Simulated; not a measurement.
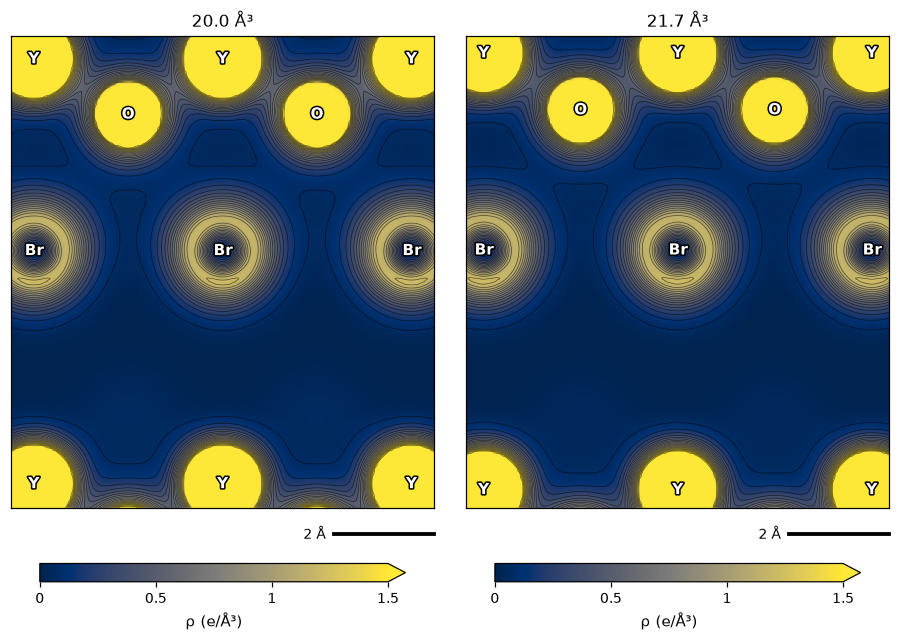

YBrO. The valence charge density (pseudo) of cells scaled evenly to different volumes (given per atom above each panel), on the (010) plane of each (indices in the axes of the cell below), at one length scale and on one colour scale.

A structure from a database of computed crystals, not necessarily the ambient phase.

The calculation used Kohn-Sham DFT of a periodic cell, PBE, built-in PAW.

In a PAW calculation such maps are meaningful between the atoms, not at the nuclei.

The largest cell:

```
CELL_PARAMETERS angstrom
3.86630 0.00000 0.00000
0.00000 3.86630 0.00000
0.00000 0.00000 8.70043
ATOMIC_POSITIONS crystal
Y 0.50000 0.00000 0.86981
Y 0.00000 0.50000 0.13019
Br 0.50000 0.00000 0.32122
Br 0.00000 0.50000 0.67878
O 0.50000 0.50000 0.00000
O 0.00000 0.00000 0.00000
```

| volume (Å³/atom) | Y–O contact in the plane (Å) | ρ at its midpoint (e/Å³) | pressure (GPa) | gap on the mesh (eV) | 
| --- | --- | --- | --- | --- |
| 19.98 | 2.180 | 0.547 | 7.4 | 4.65 | 
| 20.40 | 2.196 | ? | ? | ? | 
| 21.68 | 2.241 | 0.478 | −0.4 | 4.50 | 

What values belong in the row with question marks?

Answer. Over the known rows ln ρ falls by 2.21 per Å of Y–O distance (the line through the two), which gives 0.528 e/Å³ at 2.196 Å; the calculation gives 0.528 e/Å³. For the pressure, a straight line in volume between the neighbouring rows gives 5.5 GPa; the calculation gives 5.1, lower because pressure rises ever faster on compression. For the gap on the mesh, a straight line in volume between the neighbouring rows gives 4.61 eV; the calculation gives 4.61.

Time and hardware: 3 timed runs behind this (PBE single point; inputs of 6 atoms) took 3 to 3.2 s of wall time each, on 2 threads of Arm Neoverse V1. Launch command: `dft run input.yaml --threads 2 --pin off --max-ram 5120MiB --backend cpu --events-out ev --progress --plain --runs-dir out`. The hosts were shared with other jobs. The program was a development build.
